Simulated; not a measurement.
System: NiAl, space group Cmmm (No. 65), close to P4/mmm, 2 atoms in the primitive cell.

```
Ni Al
1.0
     1.93869   -1.95319    0.00000
     1.93869    1.95319    0.00000
     0.00000    0.00000    3.09943
Ni Al
1 1
Direct
  0.50000 0.50000 0.50000
  0.00000 0.00000 0.00000
```

Computed with an electronic-structure code: PBEsol, all-electron LAPW, collinear spin, ferromagnetic start that ends with little or no moment, no spin-orbit coupling, 10×10×9 k mesh, Fermi-Dirac smearing of 0.05 eV.

What does the calculation give for the electronic structure? The path is Γ–X–S–R–A–Z–Γ–Y.

A metal: 2 bands cross the Fermi level along this path. Bands cross the Fermi level on Γ–X, R–A, A–Z, Z–Γ and Γ–Y, and not on X–S and S–R. At A the nearest levels lie 0.81 eV below and 1.82 eV above the Fermi level.

The cell comes from a database of computed structures, and whether it is the stable form of this composition wasn't checked. Bands are joined in order of energy, so crossings between the computed points show as kinks or gaps. In reduced coordinates of the cell that was run, X is (0.496, 0.496, 0), S is (0, 0.5, 0), R is (0, 0.5, 0.5), A is (0.496, 0.496, 0.5), Z is (0, 0, 0.5) and Y is (−0.5, 0.5, 0).

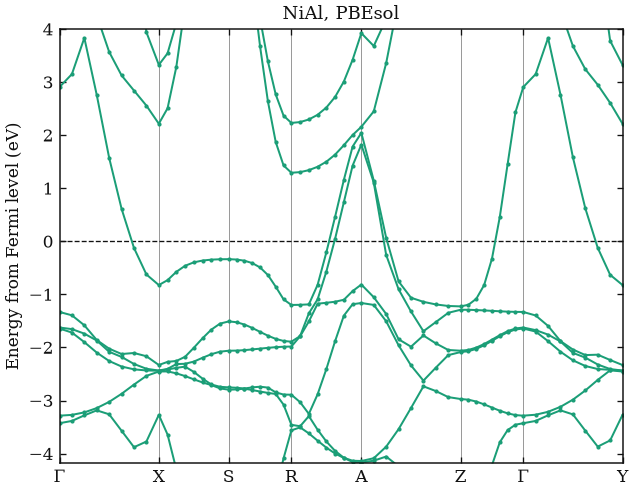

Band structure. Energies are counted from the Fermi level. The path runs straight from each named point to the next.

The PBEsol band structure behind this (2 atoms in its input) took 12 s on 2 threads of AMD EPYC 9R45 (Zen 5), with a peak memory of 0.69 GiB. Command: `dft run input.yaml --threads 2 --pin off --max-ram 6144MiB --backend cpu --events-out ev --progress --plain --runs-dir out`. The host was shared, so the time is rough. The program was a development build.
